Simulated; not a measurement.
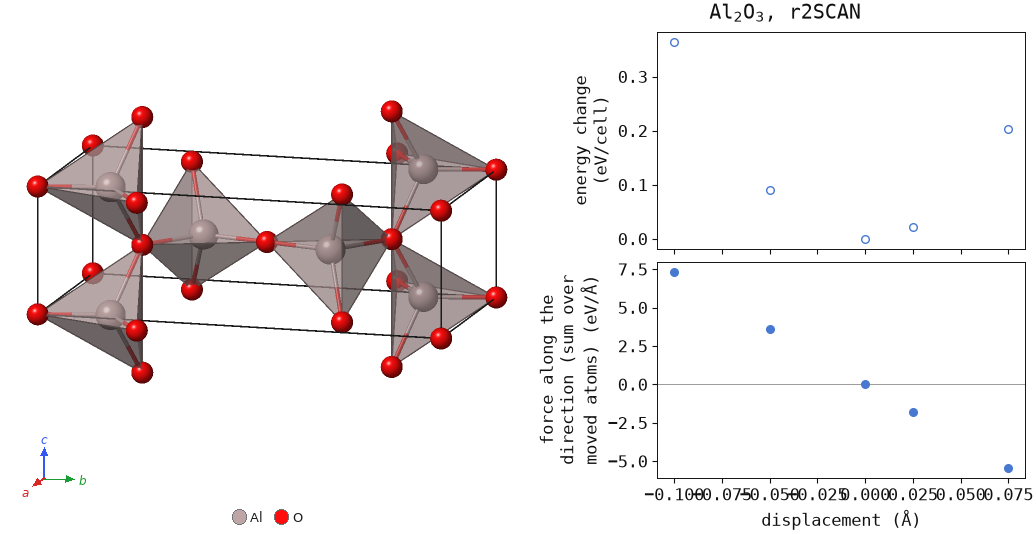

The picture above shows the energy change and force along the direction (sum over moved atoms) against displacement for Al₂O₃, space group Pnnm (No. 58). The cell is drawn beside the plot.

The given structure:
```
CELL_PARAMETERS angstrom
4.62895 0.00000 0.00000
0.00000 9.60880 0.00000
0.00000 0.00000 2.99543
ATOMIC_POSITIONS crystal
Al 0.41496 0.33080 0.50000
Al 0.58504 0.66920 0.50000
Al 0.91496 0.16920 0.00000
Al 0.08504 0.83080 0.00000
O 0.73265 0.22260 0.50000
O 0.00000 0.00000 0.00000
O 0.76735 0.72260 0.00000
O 0.23265 0.27740 0.00000
O 0.26735 0.77740 0.50000
O 0.50000 0.50000 0.50000
```

Calculation: all atoms of one element of a crystal moved along a line, all else fixed, by plane-wave density functional theory with PAW datasets, free energies less that of the undisturbed cell; scalar-relativistic. Level: r2SCAN, no spin polarisation.

- wave cutoff: 500 eV
- k mesh: 6×4×8
- occupations: Gaussian
- smearing width: 0.05 eV
- k shift: (0, 0, 0) (mesh steps)
- start: relaxed
- moved element: O
- direction: (0.4704, −0.286, −0.8348) (Cartesian unit vector)

Q: Is the starting structure at a minimum along this coordinate?

A: Yes: the energy rises on both sides of the starting structure, which is therefore a minimum along this path.

Q: What does the force along the direction (sum over moved atoms) do across the range?

A: It falls from 7.3 eV/Å at displacement −0.100 Å to −5.5 eV/Å at 0.075 Å, and changes sign near 0.000 Å.

Cost: 5 of the runs behind this (r2SCAN single point; inputs of 10 atoms) took 21 to 60 s of wall time each (median 47 s), on 2 threads of Arm Neoverse V2 or Intel Xeon Platinum 8259CL (Skylake/Cascade Lake). Launch command: `dft run input.yaml --threads 2 --pin off --max-ram 5120MiB --backend cpu --events-out ev --progress --plain --runs-dir out`. The hosts were shared, so the times are rough. The program was a development build.
